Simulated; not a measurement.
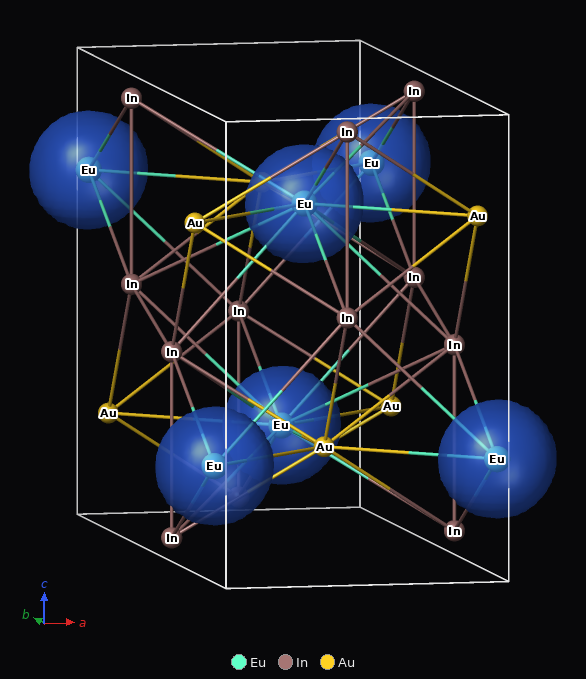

The picture shows: EuIn2Au. Isosurfaces of the spin density at +0.15 (blue) and −0.15 e/Å³ (red), seen slightly off an axis. Sticks mark near contacts.

Space group Cmcm; no Hubbard U on the f states and no spin–orbit coupling; spin-polarised.

Level of theory: DFT PBE, scalar-relativistic, plane waves, PAW.

Core electrons are frozen (PAW), and the valence fields are smoothed inside the atomic spheres.

**Where is the spin, and how is it ordered?**

The spin density sits on Eu: +6.8 μB (×4) in one cell of 16 atoms: parallel moments (a ferromagnetic arrangement) in this solution. The cell of the calculation (8 atoms) carries 14.0 μB of net spin moment. Only one sign reaches the isovalue.

The PBE cell relaxation behind this (8 atoms in its input) took 2.1 min on 8 threads of Arm Neoverse V2, with a peak memory of 2 GiB. The host was shared, so the time is rough. The program was a development build.
